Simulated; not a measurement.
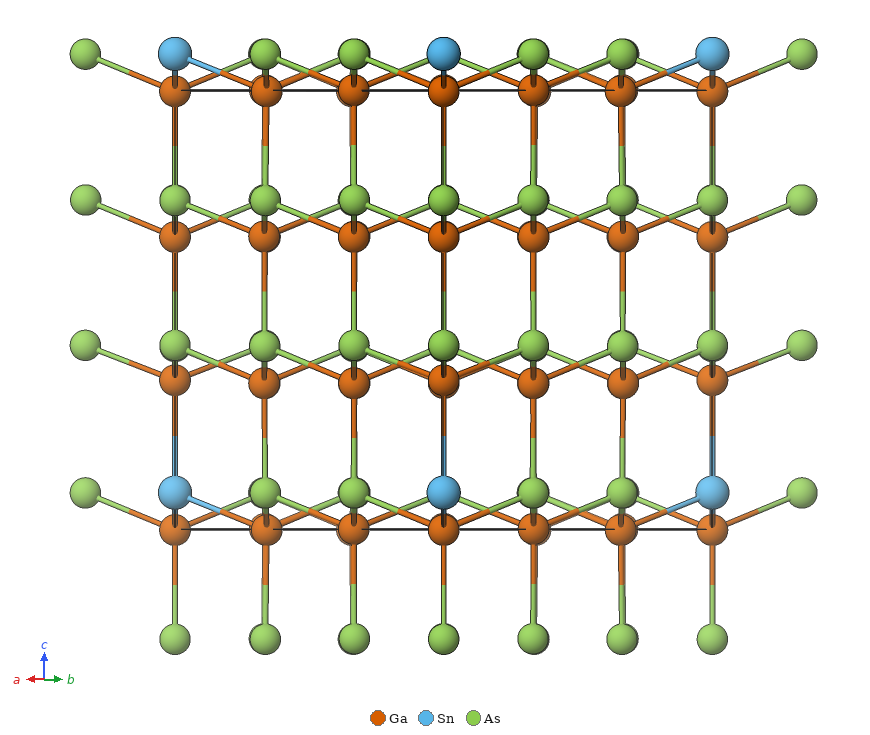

The structure above is drawn in ball-and-stick style and viewed along [110]. Thin lines show the simulation cell, with boundary atoms drawn in all their periodic places. Some atoms of the next cells are drawn as well.

Lattice: a = 11.99 Å, b = 11.99 Å, c = 11.99 Å, α = 60.00°, β = 60.00°, γ = 60.00°.

Sticks mark As–Ga up to 3.09 Å, Ga–Sn up to 2.76 Å (cut-off distances).

The composition is Ga27SnAs26.

Q: Which Bravais lattice does it have?

A: Face-centred cubic.

Q: What lies around As?

A: Four Ga in a tetrahedral arrangement at about 2.4 Å.

Q: Which atoms are bonded to Sn?

A: Each Sn has four Ga in a tetrahedral arrangement at about 2.5 Å.

Q: How far does the bonding extend?

A: The bonds build a three-dimensional framework.

Source of the structure: a structure as deposited in the Crystallography Open Database, repeated into a supercell with a point defect put in. The atoms were relaxed in a fixed cell with DFT, PBE, plane-wave PAW, scalar-relativistic.

Time and hardware: a run of the calculation behind this (54 atoms in its input) needed 2.5 min of wall time on 4 threads of Arm Neoverse V2, with a peak memory of 5.9 GiB. The host was shared, so the time is rough. The program was a development build.
